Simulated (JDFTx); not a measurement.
## Geometry relaxation of ZrB2 (part 1 of 2)

ZrB2 (3 atoms in the cell), computed with Kohn-Sham DFT of a periodic cell, PBE with D3, PseudoDojo-SR-PBE-0.5-standard, no spin polarisation (JDFTx 1.7.0 (patched build)).

The structure derives from an entry of the Crystallography Open Database.

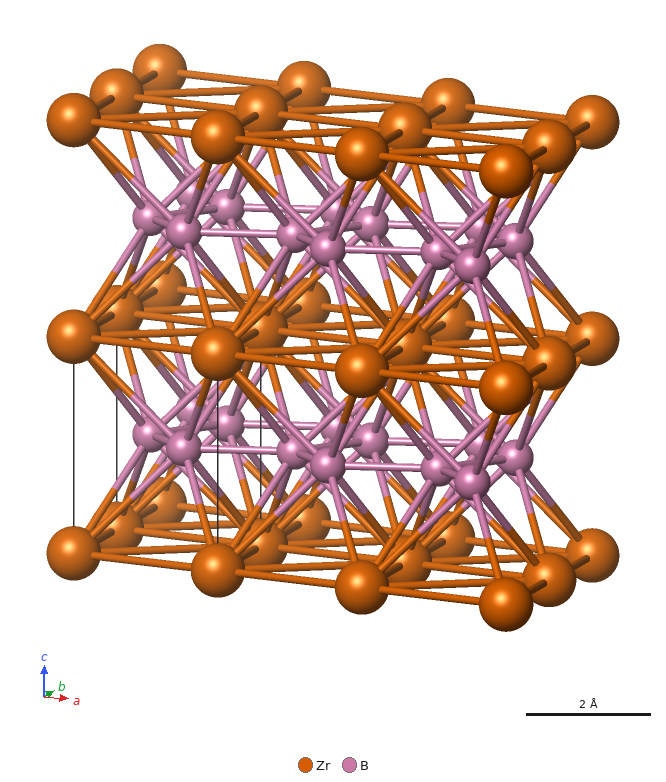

The structure as given in the input (ball-and-stick view of the cell of the calculation, repeated 3 × 2 × 2, seen slightly off an axis). Near neighbours in the crystal (not all of them lie inside the picture): Zr has 12 B at 2.54 Å and 6 Zr at 3.17 Å; B has 3 B at 1.83 Å and 6 Zr at 2.54 Å.

Key numbers

| quantity | value |
| --- | --- |
| outcome | converged |
| space group (tolerance 0.01 Å) | P6/mmm (191) |
| electrons treated | 18 |
| free energy | −1447.7794 eV |
| Fermi energy | 16.069 eV |
| gap on the k-point mesh | none (metallic) |
| pressure | 0.00 GPa |
| final volume | 30.22 Å³ |
| largest force (length of the vector) at the end | under 0.001 eV/Å |
| final cell | a = 3.149 Å, b = 3.149 Å, c = 3.520 Å, α = 90.00°, β = 90.00°, γ = 120.00° |
| hardware | 1 thread of Arm Neoverse V1, 24 GiB of memory available, shared host |

Input file
```
lattice \
    3.1700000000    -1.5850000000     0.0000000000 \
    0.0000000000     2.7453005300     0.0000000000 \
    0.0000000000     0.0000000000     3.5330000000
latt-scale 1.889726124626 1.889726124626 1.889726124626
coords-type Lattice
ion Zr     0.0000000000     0.0000000000     0.0000000000 1
ion B      0.6666666667     0.3333333333     0.5000000000 1
ion B      0.3333333333     0.6666666667     0.5000000000 1

ion-species pseudo/Zr.upf
ion-species pseudo/B.upf
elec-cutoff 38 304
elec-ex-corr gga-PBE
van-der-waals D3
kpoint-folding 10 10 8
elec-smearing Fermi 0.0018374661
elec-n-bands 15
electronic-SCF nIterations 100 energyDiffThreshold 1e-09
electronic-minimize nIterations 30 energyDiffThreshold 1e-7
forces-output-coords Cartesian
lattice-minimize nIterations 40 energyDiffThreshold 1e-6

dump-name run.$VAR
dump End Ecomponents EigStats BandEigs Kpoints Forces Stress ElecDensity Dtot KEdensity
```

Launch command:
```bash
jdftx -c 1 -i ZrB2.in -o ZrB2.out
```

Log
```
*************** JDFTx 1.7.0 (patched build) ***************

Input parsed successfully to the following command list (including defaults):
[... the input with its defaults ...]

---------- Setting up symmetries ----------

Found 24 point-group symmetries of the bravais lattice
Found 24 space-group symmetries with basis
Applied RMS atom displacement 2.82392e-10 bohrs to make symmetries exact.

---------- Initializing the Grid ----------
R =
[      5.99043     -2.99522            0  ]
[            0      5.18787            0  ]
[            0            0       6.6764  ]
unit cell volume = 207.486
G =
[    1.04887   0.605565         -0  ]
[          0    1.21113          0  ]
[          0         -0   0.941103  ]
Minimum fftbox size, Smin = [  48  48  56  ]
Chosen fftbox size, S = [  48  48  56  ]

---------- Initializing tighter grid for wavefunction operations ----------
R =
[      5.99043     -2.99522            0  ]
[            0      5.18787            0  ]
[            0            0       6.6764  ]
unit cell volume = 207.486
G =
[    1.04887   0.605565         -0  ]
[          0    1.21113          0  ]
[          0         -0   0.941103  ]
Minimum fftbox size, Smin = [  36  36  40  ]
Chosen fftbox size, S = [  36  36  40  ]

---------- Exchange Correlation functional ----------
Initalized PBE GGA exchange.
Initalized PBE GGA correlation.

---------- Setting up pseudopotentials ----------
Width of ionic core gaussian charges (only for fluid interactions / plotting) set to 0

Reading pseudopotential file 'pseudo/Zr.upf':
  'Zr' pseudopotential, 'PBE' functional
  Generated using ONCVPSP code by D. R. Hamann
  12 valence electrons, 4 orbitals, 6 projectors, 1001 radial grid points, with lMax = 2
    4S    l: 0   occupation:  2.0   eigenvalue: -2.003021
    4P    l: 1   occupation:  6.0   eigenvalue: -1.192945
    4D    l: 2   occupation:  2.0   eigenvalue: -0.132262
    5S    l: 0   occupation:  2.0   eigenvalue: -0.163149
  Core radius for overlap checks: 1.48 bohrs.

Reading pseudopotential file 'pseudo/B.upf':
  'B' pseudopotential, 'PBE' functional
  Generated using ONCVPSP code by D. R. Hamann
  3 valence electrons, 2 orbitals, 4 projectors, 1001 radial grid points, with lMax = 1
    2S    l: 0   occupation:  2.0   eigenvalue: -0.347027
    2P    l: 1   occupation:  1.0   eigenvalue: -0.132548
  Core radius for overlap checks: 1.18 bohrs.

Initialized 2 species with 3 total atoms.

Folded 1 k-points by 10x10x8 to 800 k-points.

---------- Setting up k-points, bands, fillings ----------
Reduced to 70 k-points under symmetry.
Computing the number of bands and number of electrons
Calculating initial fillings.
nElectrons:  18.000000   nBands: 15   nStates: 70

----- Setting up reduced wavefunction bases (one per k-point) -----
average nbasis = 2320.776 , ideal nbasis = 2321.447

Initializing DFT-D3 calculator:
	Parameters set for gga-PBE functional
	s6:  1.000  s_r6:  1.217
	s8:  0.722  s_r8:  1.000
	Per-atom parameters loaded for:
	Zr:  sqrtQ[a0]:  7.434  Rcov[a0]:  2.627  CN: [ 0.00 1.94 3.91 ]
	 B:  sqrtQ[a0]:  3.644  Rcov[a0]:  1.455  CN: [ 0.00 0.97 1.94 2.91 4.59 ]

---------- Setting up ewald sum ----------
Optimum gaussian width for ewald sums = 1.966616 bohr.
Real space sum over 1089 unit cells with max indices [  5  5  4  ]
Reciprocal space sum over 2535 terms with max indices [  6  6  7  ]

Computing DFT-D3 correction:
# coordination-number Zr 18.288
# coordination-number B 8.095 8.095
# diagonal-C6 Zr 458.69
# diagonal-C6 B 28.03 28.03
EvdW_6 =   -0.012525
EvdW_8 =   -0.017920

---------- Allocating electronic variables ----------
Initializing wave functions:  linear combination of atomic orbitals
Zr pseudo-atom occupations:   s ( 2 2 )  p ( 6 )  d ( 2 )
B pseudo-atom occupations:   s ( 2 )  p ( 1 )
	FillingsUpdate:  mu: +0.566158225  nElectrons: 18.000000
LCAOMinimize: Iter:   0  F: -53.1053612668166579  |grad|_K:  2.883e-03  alpha:  1.000e+00
	FillingsUpdate:  mu: +0.586896956  nElectrons: 18.000000
LCAOMinimize: Iter:   1  F: -53.1482856310300491  |grad|_K:  6.867e-04  alpha:  3.186e-01  linmin: -3.586e-01  cgtest:  9.360e-01
LCAOMinimize: Encountered beta<0, resetting CG.
[... 8 lines of inner loops ...]
LCAOMinimize: Iter:   5  F: -53.1506927591374492  |grad|_K:  1.865e-07  alpha:  8.795e-01  linmin: -7.592e-05  cgtest:  9.841e-03
	FillingsUpdate:  mu: +0.593599607  nElectrons: 18.000000
LCAOMinimize: Iter:   6  F: -53.1506927595118981  |grad|_K:  2.084e-08  alpha:  8.510e-01  linmin: -1.690e-03  cgtest:  3.574e-03
LCAOMinimize: Converged (|Delta F|<1.000000e-06 for 2 iters).

--------- Lattice Minimization ---------

Computing DFT-D3 correction:
# coordination-number Zr 18.288
# coordination-number B 8.095 8.095
# diagonal-C6 Zr 458.69
# diagonal-C6 B 28.03 28.03
EvdW_6 =   -0.012525
EvdW_8 =   -0.017920

-------- Electronic minimization -----------
Will mix electronic density at each iteration.
	FillingsUpdate:  mu: +0.593599607  nElectrons: 18.000000
	FillingsUpdate:  mu: +0.582909887  nElectrons: 18.000000
SCF: Cycle:  0   F: -53.203626706456589   dF: -5.293e-02   |Residual|: 2.724e-02   |deigs|: 1.990e-02
	FillingsUpdate:  mu: +0.581041019  nElectrons: 18.000000
SCF: Cycle:  1   F: -53.204557705291577   dF: -9.310e-04   |Residual|: 1.427e-02   |deigs|: 4.393e-03
	FillingsUpdate:  mu: +0.580104503  nElectrons: 18.000000
SCF: Cycle:  2   F: -53.204632832160279   dF: -7.513e-05   |Residual|: 3.156e-03   |deigs|: 2.201e-03
	FillingsUpdate:  mu: +0.580161075  nElectrons: 18.000000
SCF: Cycle:  3   F: -53.204640306760915   dF: -7.475e-06   |Residual|: 7.968e-04   |deigs|: 6.008e-04
	FillingsUpdate:  mu: +0.580132926  nElectrons: 18.000000
SCF: Cycle:  4   F: -53.204641297892515   dF: -9.911e-07   |Residual|: 2.398e-04   |deigs|: 2.071e-04
	FillingsUpdate:  mu: +0.580154746  nElectrons: 18.000000
SCF: Cycle:  5   F: -53.204641629494169   dF: -3.316e-07   |Residual|: 6.181e-05   |deigs|: 1.687e-04
	FillingsUpdate:  mu: +0.580154204  nElectrons: 18.000000
SCF: Cycle:  6   F: -53.204641728274645   dF: -9.878e-08   |Residual|: 2.131e-05   |deigs|: 1.112e-04
	FillingsUpdate:  mu: +0.580153381  nElectrons: 18.000000
SCF: Cycle:  7   F: -53.204641763297580   dF: -3.502e-08   |Residual|: 8.687e-06   |deigs|: 2.418e-04
	FillingsUpdate:  mu: +0.580153276  nElectrons: 18.000000
SCF: Cycle:  8   F: -53.204641775299216   dF: -1.200e-08   |Residual|: 3.405e-06   |deigs|: 1.064e-04
	FillingsUpdate:  mu: +0.580153273  nElectrons: 18.000000
SCF: Cycle:  9   F: -53.204641779913246   dF: -4.614e-09   |Residual|: 3.201e-06   |deigs|: 1.027e-04
	FillingsUpdate:  mu: +0.580153285  nElectrons: 18.000000
SCF: Cycle: 10   F: -53.204641781551125   dF: -1.638e-09   |Residual|: 1.057e-06   |deigs|: 8.921e-05
	FillingsUpdate:  mu: +0.580153292  nElectrons: 18.000000
SCF: Cycle: 11   F: -53.204641782144030   dF: -5.929e-10   |Residual|: 5.701e-07   |deigs|: 9.781e-05
	FillingsUpdate:  mu: +0.580153273  nElectrons: 18.000000
SCF: Cycle: 12   F: -53.204641782403371   dF: -2.593e-10   |Residual|: 8.476e-07   |deigs|: 1.031e-04
SCF: Converged (|Delta E|<1.000000e-09 for 2 iters).

Setting wave functions to eigenvectors of Hamiltonian

Computing DFT-D3 correction:
# coordination-number Zr 18.288
# coordination-number B 8.095 8.095
# diagonal-C6 Zr 458.69
# diagonal-C6 B 28.03 28.03
EvdW_6 =   -0.012525
EvdW_8 =   -0.017920
# Lattice vectors:
R =
[      5.99043     -2.99522            0  ]
[            0      5.18787            0  ]
[            0            0       6.6764  ]
unit cell volume = 207.486

# Strain tensor in Cartesian coordinates:
[            0            0            0  ]
[            0            0            0  ]
[            0            0            0  ]

# Stress tensor in Cartesian coordinates [Eh/a0^3]:
[  0.000160947            0            0  ]
[            0  0.000160947            0  ]
[            0            0  0.000112686  ]

# Ionic positions in lattice coordinates:
ion Zr   0.000000000000000   0.000000000000000   0.000000000000000 1
ion B   0.666666666666667   0.333333333333333   0.500000000000000 1
ion B   0.333333333333333   0.666666666666667   0.500000000000000 1

# Forces in Cartesian coordinates:
force Zr   0.000000000000000   0.000000000000000   0.000000000000000 1
force B  -0.000000000000000   0.000000000000000   0.000000000000000 1
force B   0.000000000000000   0.000000000000000   0.000000000000000 1

# Energy components:
   Eewald =      -48.2953939844700884
       EH =        6.1946781171814438
     Eloc =      -25.9196967421872522
      Enl =        5.3833936359568311
     EvdW =       -0.0304450262866284
      Exc =      -12.5671484688866606
 Exc_core =        3.4402916670617487
       KE =       18.5897831763932686
-------------------------------------
     Etot =      -53.2045376252373501
       TS =        0.0001041571660212
-------------------------------------
        F =      -53.2046417824033711

LatticeMinimize: Iter:   0  F: -53.204641782403371  |grad|_K:  8.901e-03

#--- Lowdin population analysis ---
# oxidation-state Zr +0.731
# oxidation-state B -0.350 -0.350

Computing DFT-D3 correction:
# coordination-number Zr 18.321
# coordination-number B 8.110 8.110
# diagonal-C6 Zr 458.69
# diagonal-C6 B 28.03 28.03
EvdW_6 =   -0.012559
EvdW_8 =   -0.017978

-------- Electronic minimization -----------
Will mix electronic density at each iteration.
	FillingsUpdate:  mu: +0.580153273  nElectrons: 18.000000
	FillingsUpdate:  mu: +0.581732377  nElectrons: 18.000000
SCF: Cycle:  0   F: -53.204714836398068   dF: -4.171e-06   |Residual|: 3.580e-04   |deigs|: 9.055e-05
	FillingsUpdate:  mu: +0.581699204  nElectrons: 18.000000
SCF: Cycle:  1   F: -53.204715251575315   dF: -4.152e-07   |Residual|: 1.017e-04   |deigs|: 1.081e-04
	FillingsUpdate:  mu: +0.581692104  nElectrons: 18.000000
SCF: Cycle:  2   F: -53.204715278377634   dF: -2.680e-08   |Residual|: 3.172e-05   |deigs|: 7.254e-05
	FillingsUpdate:  mu: +0.581693698  nElectrons: 18.000000
SCF: Cycle:  3   F: -53.204715281339901   dF: -2.962e-09   |Residual|: 1.091e-05   |deigs|: 7.286e-05
	FillingsUpdate:  mu: +0.581694106  nElectrons: 18.000000
SCF: Cycle:  4   F: -53.204715282389621   dF: -1.050e-09   |Residual|: 3.285e-06   |deigs|: 2.526e-04
	FillingsUpdate:  mu: +0.581694375  nElectrons: 18.000000
SCF: Cycle:  5   F: -53.204715282652153   dF: -2.625e-10   |Residual|: 8.834e-07   |deigs|: 7.973e-05
	FillingsUpdate:  mu: +0.581694377  nElectrons: 18.000000
SCF: Cycle:  6   F: -53.204715282763658   dF: -1.115e-10   |Residual|: 4.528e-07   |deigs|: 3.017e-05
SCF: Converged (|Delta E|<1.000000e-09 for 2 iters).

Setting wave functions to eigenvectors of Hamiltonian

Computing DFT-D3 correction:
# coordination-number Zr 18.321
# coordination-number B 8.110 8.110
# diagonal-C6 Zr 458.69
# diagonal-C6 B 28.03 28.03
EvdW_6 =   -0.012559
EvdW_8 =   -0.017978
# Lattice vectors:
R =
[      5.98472     -2.99236            0  ]
[            0      5.18292            0  ]
[            0            0      6.67195  ]
unit cell volume = 206.953

# Strain tensor in Cartesian coordinates:
[ -0.000952823            0            0  ]
[            0 -0.000952823            0  ]
[            0            0 -0.000667115  ]

# Stress tensor in Cartesian coordinates [Eh/a0^3]:
[  0.000138376            0            0  ]
[            0  0.000138376            0  ]
[            0            0  9.49895e-05  ]

# Ionic positions in lattice coordinates:
ion Zr   0.000000000000000  -0.000000000000000   0.000000000000000 1
ion B   0.666666666666667   0.333333333333333   0.500000000000000 1
ion B   0.333333333333333   0.666666666666667   0.500000000000000 1

# Forces in Cartesian coordinates:
force Zr   0.000000000000000   0.000000000000000  -0.000000000000000 1
force B  -0.000000000000000   0.000000000000000  -0.000000000000000 1
force B  -0.000000000000000  -0.000000000000000   0.000000000000000 1

# Energy components:
   Eewald =      -48.3367452120670507
       EH =        6.1825292862113237
     Eloc =      -25.8727038419372590
      Enl =        5.3834161845288788
     EvdW =       -0.0305368070442618
      Exc =      -12.5702880681915889
 Exc_core =        3.4402916826576710
       KE =       18.5994251783739450
-------------------------------------
     Etot =      -53.2046115974683289
       TS =        0.0001036852953284
-------------------------------------
        F =      -53.2047152827636580

LatticeMinimize: Iter:   1  F: -53.204715282763658  |grad|_K:  7.604e-03  alpha:  1.000e+00  linmin: -1.000e+00

#--- Lowdin population analysis ---
# oxidation-state Zr +0.729
# oxidation-state B -0.350 -0.350

Computing DFT-D3 correction:
# coordination-number Zr 18.506
# coordination-number B 8.193 8.193
# diagonal-C6 Zr 458.69
# diagonal-C6 B 28.03 28.03
EvdW_6 =   -0.012751
EvdW_8 =   -0.018308
```
